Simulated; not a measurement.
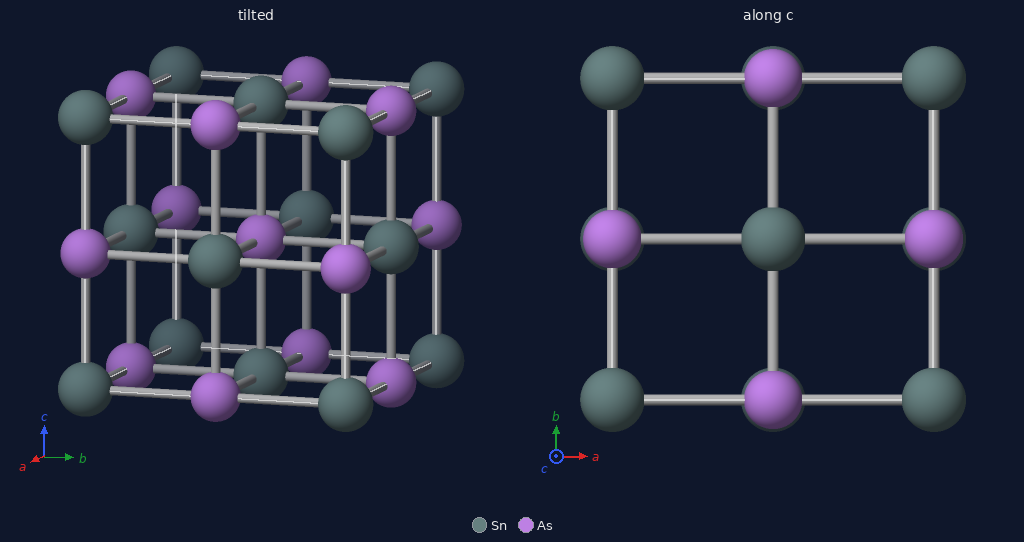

A ball-and-stick rendering, viewed slightly off an axis and along the c axis. Thin lines show the conventional unit cell, with boundary atoms drawn in all their periodic places. Cell: a = 5.80 Å, b = 5.80 Å, c = 5.80 Å, α = 90.00°, β = 90.00°, γ = 90.00°.

Origin of the cell: a structure as deposited in the Crystallography Open Database. Earlier steps of the study, as a rule a relaxation of our own, may have changed the cell and positions, so they can lie some per cent off the listed ones. It went into a calculation with the program.

Question: In words:

Answer: The structure is one of SnAs. Symmetry: Fm-3m (No. 225), face-centred cubic lattice. In terms of structure types, this is rock salt (NaCl type). It has 8 atoms to the cell (4 Sn, 4 As). Sn is coordinated by six As in an octahedral arrangement at about 2.9 Å. Each As atom has six Sn in an octahedral arrangement at about 2.9 Å around it. The bonds build a three-dimensional framework.

Results below were computed with DFT PBE, scalar-relativistic, plane waves, PAW; the settings were a cutoff energy of 420 eV, k-points about 0.12 Å⁻¹ apart, Gaussian smearing of 0.1 eV, no spin polarisation.

Question: Metal or not?

Answer: No gap: in this calculation bands cross the Fermi level.

Question: What charge does Bader's analysis assign to each element?

Answer: Sn +0.66 e; As -0.66 e.

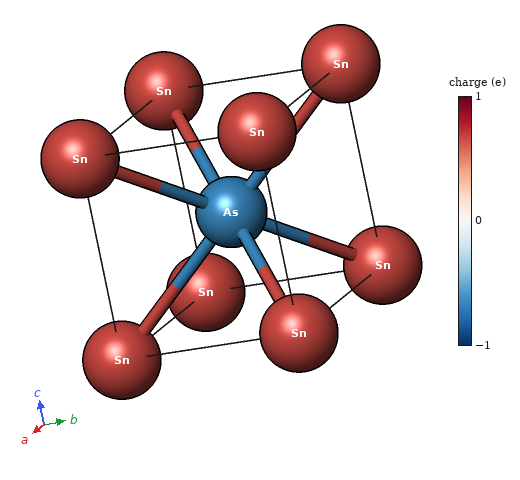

The atoms coloured by those charges. The run's cell of 2 atoms is drawn, so axes and origin can differ from the first picture.

Question: Can this geometry be taken as optimised?

Answer: Yes. All forces vanish to within 0.01 eV/Å. The pressure is 0.0 GPa, close to zero.

Cost: a run of the PBE single point behind this (2 atoms in its input) took 25 s (wall time) on one thread of Arm Neoverse V2, with a peak memory of 0.44 GiB. Launch command: `dft run input.yaml --threads 1 --pin off --max-ram 2560MiB --backend cpu --events-out ev --progress --plain --runs-dir out`. The host was shared with other jobs. The program was a development build.
